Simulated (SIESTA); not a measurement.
# Energy of SiO₂ along an even scaling of the cell

System: SiO₂ (Fddd, 12 atoms in the cell).
Method: Kohn-Sham DFT of a periodic cell, LDA, PseudoDojo 0.4 standard, converted to PSML, no spin polarisation (SIESTA 5.4.2).

The 7 runs differ only in the geometry, by an even scaling of the cell at fixed fractional positions. The structure derives from a Materials Project entry.

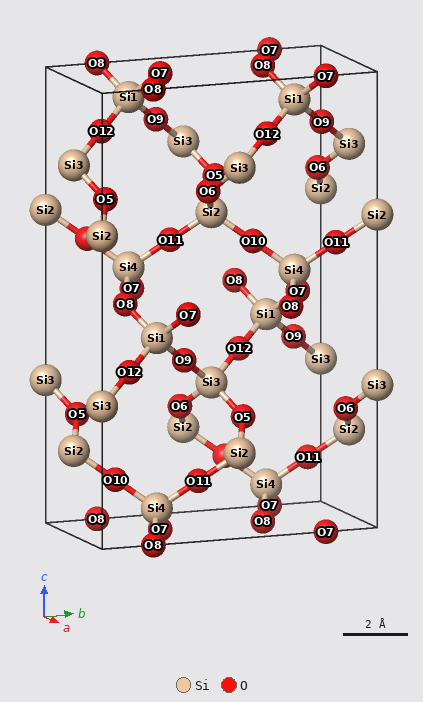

Figure 1. The structure of run 4 (ball-and-stick view of the cell 4 times as large as that of the calculation, set on its symmetry axes, seen slightly off an axis; atoms are numbered from 1 in the order of the input). An atom can appear more than once, as a periodic image.

### Input of run 4
```
SystemName                      SiO2
SystemLabel                     SiO2
NumberOfSpecies                 2
NumberOfAtoms                   12
%block ChemicalSpeciesLabel
  1  14 Si
  2   8 O
%endblock ChemicalSpeciesLabel

LatticeConstant                 1.0 Ang
%block LatticeVectors
     0.0000000000     4.7162571100     7.3627753715
     2.3595806657     0.0000000000     7.3627753715
     2.3595806657     4.7162571100     0.0000000000
%endblock LatticeVectors
AtomicCoordinatesFormat         Fractional
%block AtomicCoordinatesAndAtomicSpecies
     0.9367689200     0.9367689200     0.5632310800  1  Si
     0.6867689200     0.6867689200     0.3132310800  1  Si
     0.3132310800     0.3132310800     0.6867689200  1  Si
     0.5632310800     0.5632310800     0.9367689200  1  Si
     0.0634396000     0.4365604000     0.0634396000  2  O
     0.4365604000     0.0634396000     0.4365604000  2  O
     0.8134396000     0.1865604000     0.8134396000  2  O
     0.1865604000     0.8134396000     0.1865604000  2  O
     0.1250000000     0.6250000000     0.6250000000  2  O
     0.6250000000     0.6250000000     0.6250000000  2  O
     0.6250000000     0.6250000000     0.1250000000  2  O
     0.6250000000     0.1250000000     0.6250000000  2  O
%endblock AtomicCoordinatesAndAtomicSpecies

%block kgrid.MonkhorstPack
    5   0   0  0.0
    0   5   0  0.0
    0   0   5  0.0
%endblock kgrid.MonkhorstPack
XC.Functional                   LDA
XC.Authors                      PW92
PAO.BasisSize                   DZP
PAO.EnergyShift                 0.003 Ry
Mesh.Cutoff                     800 Ry
OccupationFunction              FD
ElectronicTemperature           0.05 eV
MaxSCFIterations                120
SCF.MustConverge                false
SCF.Mixer.Method                Pulay
SCF.Mixer.Weight                0.25
SCF.Mixer.History               8
SCF.DM.Tolerance                5.0e-05
SCF.H.Tolerance                 1.0e-03 eV
WriteForces                     true
Charge.Mulliken                 end
```

Command:
```bash
siesta < SiO2.fdf > SiO2.out 2>&1
```

Lattice vectors (Å) and fractional positions of run 4:
```
   0.000000    4.716257    7.362775
   2.359581    0.000000    7.362775
   2.359581    4.716257    0.000000
Si  0.936769  0.936769  0.563231
Si  0.686769  0.686769  0.313231
Si  0.313231  0.313231  0.686769
Si  0.563231  0.563231  0.936769
O   0.063440  0.436560  0.063440
O   0.436560  0.063440  0.436560
O   0.813440  0.186560  0.813440
O   0.186560  0.813440  0.186560
O   0.125000  0.625000  0.625000
O   0.625000  0.625000  0.625000
O   0.625000  0.625000  0.125000
O   0.625000  0.125000  0.625000
```

Run 3 differs from it as follows:
```diff
-     0.0000000000     4.7162571100     7.3627753715
-     2.3595806657     0.0000000000     7.3627753715
-     2.3595806657     4.7162571100     0.0000000000
+     0.0000000000     4.6846034240     7.3133592828
+     2.3437440767     0.0000000000     7.3133592828
+     2.3437440767     4.6846034240     0.0000000000
```

### Results, with one run withheld

| run | volume per atom (Å³) | free energy per atom, from the lowest run given (meV) | pressure (GPa) | gap on the mesh (eV) |
| --- | --- | --- | --- | --- |
| 1 | 12.837 | 27.53 | 11.78 | 6.14 |
| 2 | 13.110 | 11.34 | 7.31 | 6.03 |
| 3 | 13.383 | ? | ? | ? |
| 4 | 13.656 | 0.00 | −0.38 | 5.78 |
| 5 | 13.929 | 3.52 | −3.68 | 5.64 |
| 6 | 14.202 | 12.39 | −6.66 | 5.49 |
| 7 | 14.475 | 26.09 | −9.36 | 5.33 |

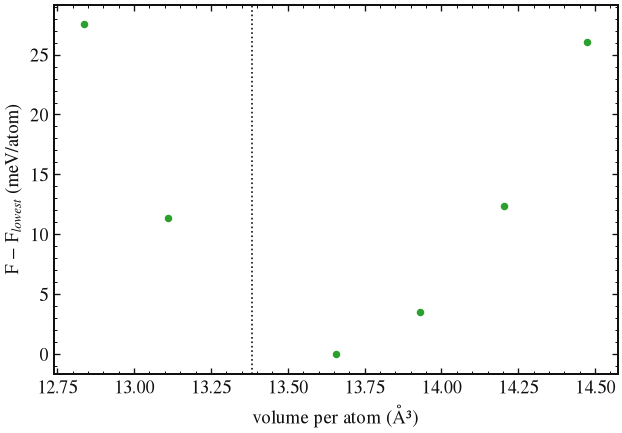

Figure 2. Free energy per atom of the runs given; the dotted line marks run 3.

Estimate the energy of run 3 from the others.

A cubic polynomial in V^(−2/3) (the Birch–Murnaghan form), fitted to the 6 runs given, misses them by under 0.01 meV per atom. With x = V^(−2/3) − 0.17482 Å⁻², it reads F = 0.085652 − 514.88 x + 5.4503e+05 x² + 77842 x³ (meV per atom). At run 3 it gives 2.40 meV per atom, and the run itself gives 2.40. The slope of the fit gives a pressure −dF/dV of 3.26 GPa there, and the run prints 3.26 GPa. The fit has its minimum at 13.626 Å³ per atom, where V d²F/dV² gives 175 GPa. Cell shape and fractional positions are held, so this is the stiffness under even scaling; the relaxed bulk modulus wasn't computed. The gap on the mesh goes, without turning, from 6.14 eV in run 1 to 5.33 eV in run 7; run 3 has 5.91 eV. These are gaps of this functional on this mesh, which can miss the band edges; they aren't the measured gap.

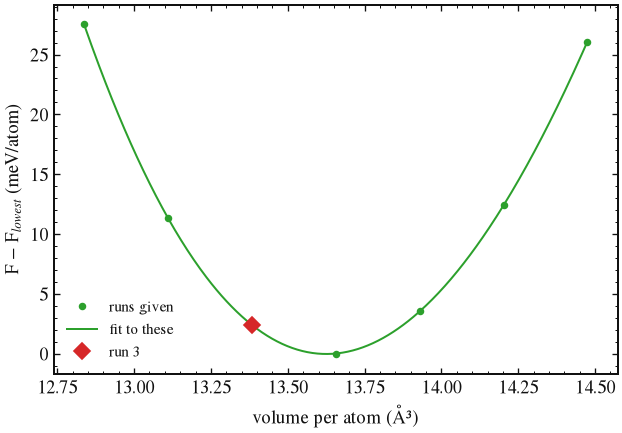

Figure 3. The fit and the withheld run.

### Some lines of the output (run 3)
```
[...]
outcell: Cell volume (Ang**3)        :    160.5942
stepf: Fermi-Dirac step function
siesta: Etot    =     -4055.772060
siesta: FreeEng =     -4055.772060
        iscf     Eharris(eV)        E_KS(eV)     FreeEng(eV)     dDmax    Ef(eV) dHmax(eV)
siesta: E_KS(eV) =            -4069.6420
siesta: E_KS - E_eggbox =     -4069.6420
siesta: Etot    =     -4069.642026
siesta: FreeEng =     -4069.642026
siesta:         Fermi =      -5.435822
siesta: Cell volume =        160.594225 Ang**3
    Orbital volume contribution        =           6.775405 eV
```

Notes: Points of doubt noted for this run: mulliken charges mean little with such far-reaching orbitals. With a small basis of atomic orbitals these values can differ much from converged plane-wave results.

Time and hardware: 6 of the runs behind this (LDA single point; inputs of 12 atoms) needed 5.5 to 6.3 min of wall time each (median 5.7 min), on one thread of Arm Neoverse V1. The hosts were shared, so the times are rough.
